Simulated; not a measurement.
**AlPO4: single points about a listed cell**

Aim: see how energy, forces, stress and gap of AlPO4 answer to moves of single atoms, distortions that keep the symmetry. Nothing is relaxed unless a step says so.

Computed with an electronic-structure code (DFT r2SCAN, scalar-relativistic, plane waves, PAW, unless a step's input says otherwise).

1 further run of the same task is left out (set aside as unsound or not needed).

### 1 The structure to begin with

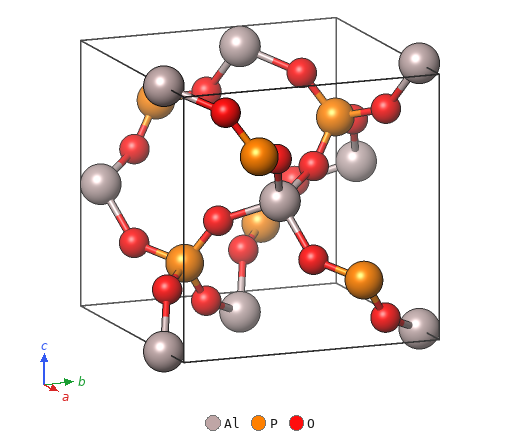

The starting structure, seen slightly off an axis (aluminium light grey, phosphorus orange, oxygen red). Atoms on the faces are drawn again on the opposite ones. The cell drawn here is the conventional one.

As a file:

```
Al P O
1.0
     3.54115   -3.54215    0.00000
     3.54115    3.54215    0.00000
     0.00000    0.00000    6.99890
Al P O
2 2 8
Direct
  0.19400 0.19400 0.50000
  0.80600 0.80600 0.00000
  0.70500 0.29500 0.75000
  0.29500 0.70500 0.25000
  0.87100 0.24500 0.58700
  0.12900 0.75500 0.08700
  0.75500 0.12900 0.91300
  0.24500 0.87100 0.41300
  0.73200 0.58800 0.80400
  0.26800 0.41200 0.30400
  0.41200 0.26800 0.69600
  0.58800 0.73200 0.19600
```

The structure comes from the Crystallography Open Database.

### 2 A change within the space group

Against the listed cell: strain xx, yy, zz, yz, xz, xy = -4.9, +5.4, +2.8, +0.0, +0.0, +0.0 %; atoms moved by 0.25 Å root mean square, at most 0.47 Å.

File input.yaml:

```yaml
crystal:
  lattice:
    - [3.3674565925, -3.7338157365, 0.0]
    - [3.3674565925, 3.7338157365, 0.0]
    - [0.0, 0.0, 7.193329442]
  atoms:
    - { symbol: Al, position: [0.2605177079, 0.2605177079, 0.5] }
    - { symbol: Al, position: [0.7394822921, 0.7394822921, 0.0] }
    - { symbol: P, position: [0.7288011311, 0.2711988689, 0.75] }
    - { symbol: P, position: [0.2711988689, 0.7288011311, 0.25] }
    - { symbol: O, position: [0.8555580099, 0.2476221205, 0.5826624369] }
    - { symbol: O, position: [0.1444419901, 0.7523778795, 0.0826624369] }
    - { symbol: O, position: [0.7523778795, 0.1444419901, 0.9173375631] }
    - { symbol: O, position: [0.2476221205, 0.8555580099, 0.4173375631] }
    - { symbol: O, position: [0.7319655429, 0.6282070231, 0.7866850471] }
    - { symbol: O, position: [0.2680344571, 0.3717929769, 0.2866850471] }
    - { symbol: O, position: [0.3717929769, 0.2680344571, 0.7133149529] }
    - { symbol: O, position: [0.6282070231, 0.7319655429, 0.2133149529] }
basis:
  ecutwfc: 500
kpoints:
  mp_grid: { grid: [6, 6, 4] }
hamiltonian:
  xc: r2scan
scf:
  occupations: { method: gaussian, width: 0.02 }
output:
  forces: true
  stress: true
  eigenvalues: true
```

Command:

```console
> dft run input.yaml --threads 2 --pin off --max-ram 3584MiB --backend cpu --events-out ev --progress --plain --runs-dir out
```

Output (excerpt; [...] marks lines left out):

```text
Warning: RAYON_NUM_THREADS=2 ignored (pool sized by the plan → 2); use --threads N
[...]
Pseudopotentials: kind: paw
Pseudopotential: Al, paw, valence charge 3, recommended cutoff 500 eV (meta_gga), Al.paw
Pseudopotential: P, paw, valence charge 5, recommended cutoff 500 eV (meta_gga), P.paw
Pseudopotential: O, paw, valence charge 6, recommended cutoff 500 eV (meta_gga), O.paw
Functional definition: r2SCAN
[...]
Crystal: 12 atoms, lattice volume = 180.890 Å³
Basis set: ecut = 500 eV, 4571 PW (Γ), exchange–correlation on 160×160×216 points (64 copies of the dense FFT grid, shifted against one another)
Bands: 44, of which v1, the nominal top of the filled ones, is band 32 counted from 1 (31 counted from 0)
Symmetry: 4 space group operations
Space group: C2221 (ITA 20), of the structure as read, at distance tolerance 5.7e-5 Å
k-points: 39 of 144 (time reversal used)
[...]
SCF iter   1: F=—  HF=-7151.831785 eV  |F-HF|=—  |Δ(HF+E_count)|=         —  Δρ=9.39e-3  dr2=1.74e-1  dr2_τ=1.37e0  ethr=1.77e-3  ⟨swp⟩=7.6  Hψ=9470  notcnv=0  defer=45
[...]
SCF iter   8: F=-7152.022068 eV  HF=-7152.022068 eV  |F-HF|=8.60e-9  |Δ(HF+E_count)|=   1.96e-7  Δρ=1.70e-6  dr2=7.13e-9  dr2_τ=5.22e-10  ethr=1.56e-10  ⟨swp⟩=12.3  Hψ=7393  notcnv=0
[...]
SCF converged after 8 iterations
Free energy (F): -7152.022068 eV
[...]
E sigma→0 (E₀):  -7152.022068 eV
Fermi energy:    3.207878 eV
[...]
--- Forces (eV/Å), atoms counted from 1 ---
  atom   1  Al    -3.94421358     0.00000000     0.00000000
  atom   2  Al     3.94421358     0.00000000    -0.00000000
  atom   3  P     -0.00000000    14.87902684    -0.00000000
  atom   4  P     -0.00000000   -14.87902684     0.00000000
  atom   5  O      2.89546287    -5.32717351    -8.06354998
  atom   6  O     -2.89546287     5.32717351    -8.06354998
  atom   7  O     -2.89546287    -5.32717351     8.06354998
  atom   8  O      2.89546287     5.32717351     8.06354998
[...]
--- Stress (GPa, compression-positive) ---
       -7.498532       0.000000      -0.000000
        0.000000     -10.143291      -0.000000
       -0.000000      -0.000000      40.579792
  P = ⅓ Tr σ = 7.6460 GPa (76.460 kbar)
--- Band table (eV; the first three rows and the last of 39) ---
[...]
```

Run time: 33 s. Hardware: 2 threads of Intel Xeon Platinum 8259CL at 2.50GHz (Skylake/Cascade Lake), shared host; peak memory 0.95 GiB.

### 3 A further run, with the input changed

Edit input.yaml of step 2 so:

```diff
@@ -26,5 +26,8 @@
   occupations: { method: gaussian, width: 0.02 }
+  max_iter: 60
 output:
   forces: true
+  eigenvalues: true
   stress: true
-  eigenvalues: true
+magnetization:
+  spin_polarized: 2.5
```

Command:

```console
> dft run input.yaml --threads 2 --pin off --max-ram 3584MiB --backend cpu --events-out ev --progress --plain --runs-dir out
```

Output:

```text
Error: YAML parse error: error: line 33 column 19: invalid boolean (strict mode expects true/false)
  --> <input>:33:19
   |
31 |   stress: true
32 | magnetization:
33 |   spin_polarized: 2.5
   |                   ^ invalid boolean (strict mode expects true/false)
```

It took 0.03 s on 2 threads of Intel Xeon Platinum 8259CL at 2.50GHz (Skylake/Cascade Lake), shared host; peak memory 0.037 GiB.

### 4 What went wrong

The program refused the input before any cycle. The line that matters: «line 33 column 19: invalid boolean (strict mode expects true/false)»

The suspect setting: magnetization.spin_polarized is 2.5. The key wants another kind of value (number, word, list or true/false) than the one typed.

What to do: delete magnetization.spin_polarized (the default then holds).

### 5 One atom moved

The change: atom 11 (O) moved by 0.23 Å.

File input.yaml:

```yaml
crystal:
  lattice:
    - [3.54115, -3.54215, 0.0]
    - [3.54115, 3.54215, 0.0]
    - [0.0, 0.0, 6.9989]
  atoms:
    - { symbol: Al, position: [0.194, 0.194, 0.5] }
    - { symbol: Al, position: [0.806, 0.806, 0.0] }
    - { symbol: P, position: [0.705, 0.295, 0.75] }
    - { symbol: P, position: [0.295, 0.705, 0.25] }
    - { symbol: O, position: [0.871, 0.245, 0.587] }
    - { symbol: O, position: [0.129, 0.755, 0.087] }
    - { symbol: O, position: [0.755, 0.129, 0.913] }
    - { symbol: O, position: [0.245, 0.871, 0.413] }
    - { symbol: O, position: [0.732, 0.588, 0.804] }
    - { symbol: O, position: [0.268, 0.412, 0.304] }
    - { symbol: O, position: [0.3802396285, 0.2997603715, 0.696] }
    - { symbol: O, position: [0.588, 0.732, 0.196] }
basis:
  ecutwfc: 500
kpoints:
  mp_grid: { grid: [6, 6, 4] }
hamiltonian:
  xc: r2scan
scf:
  occupations: { method: gaussian, width: 0.02 }
output:
  forces: true
  stress: true
  eigenvalues: true
```

Command:

```console
> dft run input.yaml --threads 2 --pin off --max-ram 3584MiB --backend cpu --events-out ev --progress --plain --runs-dir out
```

Output (excerpt; [...] marks lines left out):

```text
Warning: RAYON_NUM_THREADS=2 ignored (pool sized by the plan → 2); use --threads N
[...]
[... 5 set-up lines as earlier in the session ...]
[...]
Crystal: 12 atoms, lattice volume = 175.578 Å³
Basis set: ecut = 500 eV, 4453 PW (Γ), exchange–correlation on 160×160×216 points (64 copies of the dense FFT grid, shifted against one another)
Bands: 44, of which v1, the nominal top of the filled ones, is band 32 counted from 1 (31 counted from 0)
Symmetry: 1 space group operations
Space group: P1 (ITA 1), of the structure as read, at distance tolerance 5.6e-5 Å
k-points: 76 of 144 (time reversal used)
[...]
SCF converged after 8 iterations
Free energy (F): -7159.568700 eV
[...]
E sigma→0 (E₀):  -7159.568700 eV
Fermi energy:    3.981821 eV
[...]
--- Forces (eV/Å), atoms counted from 1 ---
  atom   1  Al     1.43527578     0.25231731    -0.48519825
  atom   2  Al    -1.76612750    -0.21427299     0.10970486
  atom   3  P     -1.39647672     9.10885260    -0.78568351
  atom   4  P     -0.15990423    -6.63343375     0.09680883
  atom   5  O      0.49582016    -2.97086601    -4.34955131
  atom   6  O     -1.49749401     3.89836254    -4.63741585
  atom   7  O     -1.86972838    -3.24467806     4.07533701
  atom   8  O      1.56888103     3.82083798     4.61090635
[...]
--- Stress (GPa, compression-positive) ---
        1.398934       2.560389      -0.159766
        2.560419       5.544946       0.405011
       -0.159734       0.405018      15.068720
  P = ⅓ Tr σ = 7.3375 GPa (73.375 kbar)
--- Band table (eV; the first three rows and the last of 76) ---
[...]
```

Run time: 62 s. Hardware: 2 threads of Intel Xeon Platinum 8259CL at 2.50GHz (Skylake/Cascade Lake), shared host; peak memory 1.1 GiB.

### 6 A distortion that keeps the symmetry

The change: strain xx, yy, zz, yz, xz, xy = +3.5, +1.8, -0.4, +0.0, +0.0, +0.0 %; atoms moved by 0.06 Å root mean square, at most 0.09 Å.

File input.yaml:

```yaml
crystal:
  lattice:
    - [3.6649840155, -3.604420997, 0.0]
    - [3.6649840155, 3.604420997, 0.0]
    - [0.0, 0.0, 6.972794103]
  atoms:
    - { symbol: Al, position: [0.1885189335, 0.1885189335, 0.5] }
    - { symbol: Al, position: [0.8114810665, 0.8114810665, 0.0] }
    - { symbol: P, position: [0.7115003418, 0.2884996582, 0.75] }
    - { symbol: P, position: [0.2884996582, 0.7115003418, 0.25] }
    - { symbol: O, position: [0.8773559129, 0.244255555, 0.587890015] }
    - { symbol: O, position: [0.1226440871, 0.755744445, 0.087890015] }
    - { symbol: O, position: [0.755744445, 0.1226440871, 0.912109985] }
    - { symbol: O, position: [0.244255555, 0.8773559129, 0.412109985] }
    - { symbol: O, position: [0.7463332792, 0.5802931117, 0.7988990503] }
    - { symbol: O, position: [0.2536667208, 0.4197068883, 0.2988990503] }
    - { symbol: O, position: [0.4197068883, 0.2536667208, 0.7011009497] }
    - { symbol: O, position: [0.5802931117, 0.7463332792, 0.2011009497] }
basis:
  ecutwfc: 500
kpoints:
  mp_grid: { grid: [6, 6, 4] }
hamiltonian:
  xc: r2scan
scf:
  occupations: { method: gaussian, width: 0.02 }
output:
  forces: true
  stress: true
  eigenvalues: true
```

Command:

```console
> dft run input.yaml --threads 2 --pin off --max-ram 3584MiB --backend cpu --events-out ev --progress --plain --runs-dir out
```

Output (excerpt; [...] marks lines left out):

```text
Warning: RAYON_NUM_THREADS=2 ignored (pool sized by the plan → 2); use --threads N
[...]
[... 5 set-up lines as earlier in the session ...]
[...]
Crystal: 12 atoms, lattice volume = 184.223 Å³
Basis set: ecut = 500 eV, 4697 PW (Γ), exchange–correlation on 160×160×216 points (64 copies of the dense FFT grid, shifted against one another)
Bands: 44, of which v1, the nominal top of the filled ones, is band 32 counted from 1 (31 counted from 0)
[... 2 set-up lines as earlier in the session ...]
k-points: 39 of 144 (time reversal used)
[...]
SCF converged after 8 iterations
Free energy (F): -7159.218004 eV
[...]
E sigma→0 (E₀):  -7159.218004 eV
Fermi energy:    3.576633 eV
[...]
--- Forces (eV/Å), atoms counted from 1 ---
  atom   1  Al     3.06821661    -0.00000000    -0.00000000
  atom   2  Al    -3.06821661     0.00000000     0.00000000
  atom   3  P     -0.00000000     8.22216194     0.00000000
  atom   4  P      0.00000000    -8.22216194     0.00000000
  atom   5  O      1.27079774    -3.94093729    -4.72823710
  atom   6  O     -1.27079774     3.94093729    -4.72823710
  atom   7  O     -1.27079774    -3.94093729     4.72823710
  atom   8  O      1.27079774     3.94093729     4.72823710
[...]
--- Stress (GPa, compression-positive) ---
       -5.600561      -0.000000      -0.000000
       -0.000000       6.234391       0.000000
       -0.000000       0.000000      11.673299
  P = ⅓ Tr σ = 4.1024 GPa (41.024 kbar)
--- Band table (eV; the first three rows and the last of 39) ---
[...]
```

Wall time 30 s (2 threads of Intel Xeon Platinum 8259CL at 2.50GHz (Skylake/Cascade Lake), shared host); peak memory 0.97 GiB.

### 7 A run with other settings

Edit input.yaml of step 6 so:

```diff
@@ -26,5 +26,7 @@
   occupations: { method: gaussian, width: 0.02 }
+  max_iter: 75
 output:
   forces: true
+  eigenvalues: true
   stress: true
-  eigenvalues: true
+total_charge: 10
```

Command:

```console
> dft run input.yaml --threads 2 --pin off --max-ram 3584MiB --backend cpu --events-out ev --progress --plain --runs-dir out
```

Output (excerpt; [...] marks lines left out):

```text
Warning: RAYON_NUM_THREADS=2 ignored (pool sized by the plan → 2); use --threads N
[...]
[... 5 set-up lines as earlier in the session ...]
[...]
Crystal: 12 atoms, lattice volume = 184.223 Å³
Basis set: ecut = 500 eV, 4697 PW (Γ), exchange–correlation on 160×160×216 points (64 copies of the dense FFT grid, shifted against one another)
Bands: 39, of which v1, the nominal top of the filled ones, is band 27 counted from 1 (26 counted from 0)
[... 2 set-up lines as earlier in the session ...]
k-points: 39 of 144 (time reversal used)
[...]
SCF converged after 15 iterations
Free energy (F): -7139.557163 eV
[...]
E sigma→0 (E₀):  -7139.554083 eV
Entropy (-TS):   -0.006162 eV (-0.513 meV/atom)
Fermi energy:    -4.566399 eV
[...]
--- Forces (eV/Å), atoms counted from 1 ---
  atom   1  Al     0.82289584    -0.00000000    -0.00000000
  atom   2  Al    -0.82289584     0.00000000     0.00000000
  atom   3  P     -0.00000000     7.08938095     0.00000000
  atom   4  P      0.00000000    -7.08938095     0.00000000
  atom   5  O      0.62554764    -1.30629697    -4.45173059
  atom   6  O     -0.62554764     1.30629697    -4.45173059
  atom   7  O     -0.62554764    -1.30629697     4.45173059
  atom   8  O      0.62554764     1.30629697     4.45173059
[...]
--- Stress (GPa, compression-positive) ---
       17.722101      -0.000000      -0.000000
       -0.000000      26.506170      -0.000000
       -0.000000      -0.000000      28.434956
  P = ⅓ Tr σ = 24.2211 GPa (242.211 kbar)
--- Band table (eV; the first three rows and the last of 39) ---
[...]
```

It took 51 s on 2 threads of Intel Xeon Platinum 8259CL at 2.50GHz (Skylake/Cascade Lake), shared host; peak memory 0.95 GiB.

### 8 A look at that input

The run converged and reported no error. It gives a pressure of 24 GPa, far from the sound run.

In the input, total_charge is 10. The net charge is not the one intended, so the run treats another number of electrons.

The way back: delete total_charge (the default then holds).

```tsv
run	ending	energy change	pressure (GPa)	gap (eV)	force (eV/Å)	cycles	time
step 6	converged	-	4.1	5.71	8.22	8	30 s
altered	converged	not comparable	24.2	0.00	7.09	15	51 s
```

Total energies don't compare across a change of charge; the pressure goes from 4.1 to 24.2 GPa, the Fermi level moves into a band, so no gap parts filled from empty levels (it was 5.71 eV) and the largest force goes from 8.22 to 7.09 eV/Å. A charged periodic cell is neutralised by a uniform background, so its energy and pressure also depend on the cell's size. Cost: 15 SCF cycles against 8, 51 s against 30 s.

### 9 A distortion that keeps the symmetry

Against the listed cell: strain xx, yy, zz, yz, xz, xy = +0.7, +0.2, +3.5, +0.0, +0.0, +0.0 %; atoms moved by 0.25 Å root mean square, at most 0.32 Å.

File input.yaml:

```yaml
crystal:
  lattice:
    - [3.5652652315, -3.55065116, 0.0]
    - [3.5652652315, 3.55065116, 0.0]
    - [0.0, 0.0, 7.24106194]
  atoms:
    - { symbol: Al, position: [0.2055069138, 0.2055069138, 0.5] }
    - { symbol: Al, position: [0.7944930862, 0.7944930862, 0.0] }
    - { symbol: P, position: [0.717214486, 0.282785514, 0.75] }
    - { symbol: P, position: [0.282785514, 0.717214486, 0.25] }
    - { symbol: O, position: [0.8697460108, 0.2208769791, 0.6298198037] }
    - { symbol: O, position: [0.1302539892, 0.7791230209, 0.1298198037] }
    - { symbol: O, position: [0.7791230209, 0.1302539892, 0.8701801963] }
    - { symbol: O, position: [0.2208769791, 0.8697460108, 0.3701801963] }
    - { symbol: O, position: [0.7435322021, 0.5352116588, 0.8114676082] }
    - { symbol: O, position: [0.2564677979, 0.4647883412, 0.3114676082] }
    - { symbol: O, position: [0.4647883412, 0.2564677979, 0.6885323918] }
    - { symbol: O, position: [0.5352116588, 0.7435322021, 0.1885323918] }
basis:
  ecutwfc: 500
kpoints:
  mp_grid: { grid: [6, 6, 4] }
hamiltonian:
  xc: r2scan
scf:
  occupations: { method: gaussian, width: 0.02 }
output:
  forces: true
  stress: true
  eigenvalues: true
  populations: true
```

Command:

```console
> dft run input.yaml --threads 2 --pin off --max-ram 3584MiB --backend cpu --events-out ev --progress --plain --runs-dir out
```

Output (excerpt; [...] marks lines left out):

```text
Warning: RAYON_NUM_THREADS=2 ignored (pool sized by the plan → 2); use --threads N
[...]
[... 5 set-up lines as earlier in the session ...]
[...]
Crystal: 12 atoms, lattice volume = 183.329 Å³
Basis set: ecut = 500 eV, 4643 PW (Γ), exchange–correlation on 160×160×216 points (64 copies of the dense FFT grid, shifted against one another)
Bands: 44, of which v1, the nominal top of the filled ones, is band 32 counted from 1 (31 counted from 0)
[... 2 set-up lines as earlier in the session ...]
k-points: 39 of 144 (time reversal used)
[...]
  atom   3  P     -0.00000000    33.89740936     0.00000000
  atom   4  P     -0.00000000   -33.89740936     0.00000000
  atom   5  O     16.55154598   -29.54650334   -38.77270857
  atom   6  O    -16.55154598    29.54650334   -38.77270857
  atom   7  O    -16.55154598   -29.54650334    38.77270857
  atom   8  O     16.55154598    29.54650334    38.77270857
[...]
--- Stress (GPa, compression-positive) ---
       46.975378       0.000000      -0.000000
        0.000000      91.720726      -0.000000
       -0.000000      -0.000000     105.462705
  P = ⅓ Tr σ = 81.3863 GPa (813.863 kbar)
--- Band table (eV; the first three rows and the last of 39) ---
[...]
--- Löwdin populations: 12 sites ---
  site symbol       q [e]
     0     Al      1.5084
     1     Al      1.5084
     2      P      2.4018
     3      P      2.4018
     4      O      6.9007
     5      O      6.9007
     6      O      6.9007
     7      O      6.9007
     8      O      6.8836
     9      O      6.8836
    10      O      6.8836
    11      O      6.8836
  spilling = 0.016283 (of n_electrons = 64.000000)
```

Wall time 39 s (2 threads of Intel Xeon Platinum 8259CL at 2.50GHz (Skylake/Cascade Lake), shared host); peak memory 0.95 GiB.

Per atom:

```tsv
atom	Löwdin electrons
Al1	1.51
Al2	1.51
P3	2.40
P4	2.40
O5	6.90
O6	6.90
O7	6.90
O8	6.90
O9	6.88
O10	6.88
O11	6.88
O12	6.88
```

The Löwdin counts miss 1.04 of the 64 electrons, which the atomic orbitals do not span, so they are no charges.

### 10 Results

| step | case | energy (meV/atom) | pressure (GPa) | largest force (eV/Å) | gap on the mesh (eV) |
| --- | --- | --- | --- | --- | --- |
|  | listed cell, run earlier | 0 | 9.2 | 6.55 | 6.11 |
| 2 | a change within the space group | +658.0 | 7.6 | 14.88 | 4.76 |
| 5 | one atom moved | +29.1 | 7.3 | 9.25 | 5.95 |
| 6 | a distortion that keeps the symmetry | +58.3 | 4.1 | 8.22 | 5.71 |
| 9 | a distortion that keeps the symmetry | +2485.5 | 81.4 | 51.48 | 5.08 |

Energies are counted from the listed cell, with the smearing taken to zero. 

What this shows: At the listed geometry the pressure is 9.2 GPa and the largest force 6.55 eV/Å: not this functional's equilibrium. No comparable point lies below the listed cell. The costliest is step 9, at 2485 meV/atom. Among the distorted cells of the listed formula and level the largest force, 51.48 eV/Å, comes in step 9, shared by 4 atoms. Among the distorted cells of the listed formula and level the gap runs from 4.76 eV to 5.95 eV. Where forces pass 15 eV/Å atoms stand far too close, the PAW spheres overlap strongly and those numbers are rough.

The gaps are Kohn-Sham values of a semilocal functional, not quasiparticle or optical gaps. Such gaps usually fall short of the measured ones.
